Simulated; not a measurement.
# TiHgO3: what the fields show

The calculation's input:

```
crystal:
  lattice:
    - [2.6924578676, 1.5544912746, 4.547188525]
    - [-2.6924578676, 1.5544912746, 4.547188525]
    - [0.0, -3.1089825492, 4.5471885251]
  atoms:
    - { symbol: Ti, position: [0.0, 0.0, 0.0] }
    - { symbol: Ti, position: [0.5, 0.5, 0.5] }
    - { symbol: Hg, position: [0.25, 0.25, 0.25] }
    - { symbol: Hg, position: [0.75, 0.75, 0.75] }
    - { symbol: O, position: [0.6665988145, 0.8334011855, 0.25] }
    - { symbol: O, position: [0.25, 0.6665988145, 0.8334011855] }
    - { symbol: O, position: [0.8334011855, 0.25, 0.6665988145] }
    - { symbol: O, position: [0.75, 0.3334011855, 0.1665988145] }
    - { symbol: O, position: [0.3334011855, 0.1665988145, 0.75] }
    - { symbol: O, position: [0.1665988145, 0.75, 0.3334011855] }
basis:
  ecutwfc: 500
kpoints:
  mp_grid: { grid: [6, 6, 6] }
  band_path:
    path:
      - [[0.0, 0.0, 0.0], [0.5, 0.5, 0.5], [0.75542222, 0.24457778, 0.5]]
      - [[0.5, -0.24457778, 0.24457778], [0.5, 0.0, 0.0], [0.0, 0.0, 0.0], [0.37228889, -0.37228889, 0.0]]
      - [[0.62771111, 0.0, 0.37228889], [0.5, 0.0, 0.5], [0.0, 0.0, 0.0]]
    npoints: 14
hamiltonian:
  xc: r2scan
scf:
  occupations: { method: gaussian, width: 0.02 }
  n_extra_bands: 25
output:
  forces: true
  stress: true
  eigenvalues: true
  populations: true
  dos: { projected: true, de: 0.02, nscf_kmesh: { grid: [9, 9, 9] } }
  bader: true
  write_density: true
  write_potential: true
  elf: true
  volumetric_format: npy
```

Command:

```sh
dft run input.yaml --threads 2 --pin off --max-ram 5120MiB --backend cpu --events-out ev --progress --plain --runs-dir out
```

Below, planes, directions and counts refer to the conventional cell (a = 5.38 Å, b = 5.38 Å, c = 13.64 Å, α = 90.00°, β = 90.00°, γ = 120.00°).

Space group R-3c; computed without spin polarisation.

Level of theory: DFT r2SCAN, scalar-relativistic, plane waves, PAW.

Core electrons are frozen (PAW), and the valence fields are smoothed inside the atomic spheres.

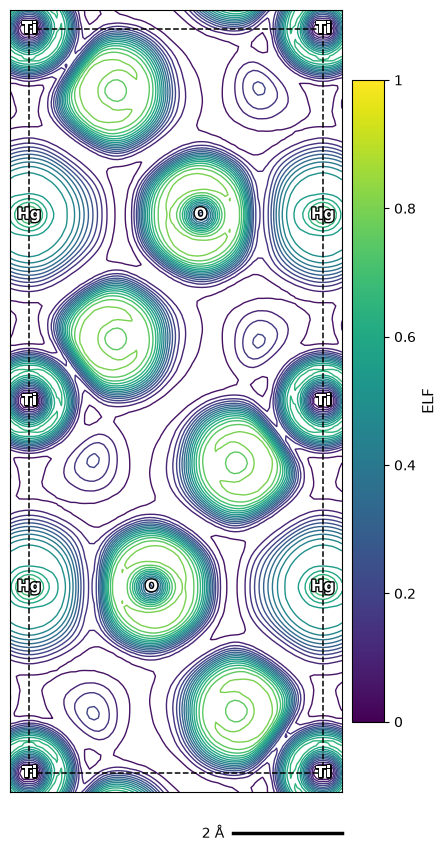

Figure 1. Electron localisation function on the (100) plane of the conventional cell.

Question: Describe what can be read from this map.

Answer: Atoms in the plane: Ti, Hg and O. Atoms just off the plane (O, 0.4 Å away) can leave unmarked features too. Hg–O (2.24 Å): the ELF peaks at about 0.80 in the valence shell of O, 0.6 Å from its nucleus, and drops to about 0.15 between the two atoms (no localised pair shows between them). The features right at Ti and Hg lie inside the PAW spheres, where the map follows smoothed inner orbitals and isn't to be read closely.

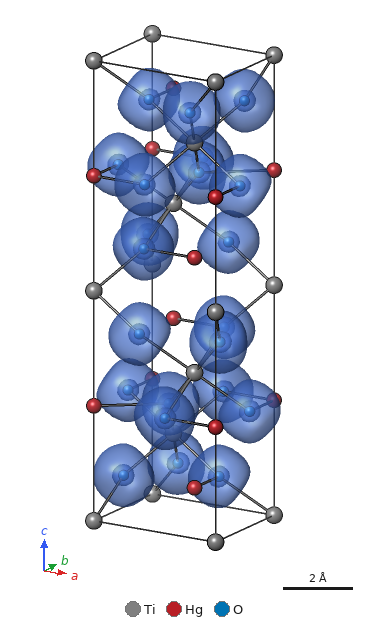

Figure 2. Isosurface of the electron localisation function at 0.65 (blue), seen slightly off an axis. Core shells and regions of very low density are left out. Sticks mark near contacts.

Question: Describe the localisation domains.

Answer: At this value the surface marks out 18 regions wrapped around O (the valence shell of each), counted in one cell of 30 atoms. Any copies at cell faces, edges or corners count once.


Ti–O (1.98 Å): the ELF peaks at about 0.85 in the valence shell of O, 0.6 Å from its nucleus, and is about 0.20 at the midpoint (no shared electron pair shows on this line).

Question: What Bader charges does the calculation give?

Answer: Electrons move from Ti and Hg towards O. Bader charges: Ti +2.37, Hg +1.12 and O −1.16 e.

Question: Metal or insulator at this level of theory?

Answer: It is gapped, with a Kohn–Sham gap of 1.8 eV at the computed k-points, an upper bound to the gap of this method.

Timing: the r2SCAN single point behind this (10 atoms in its input) took 58 s on 2 threads (processor not recorded). The program was a development build.
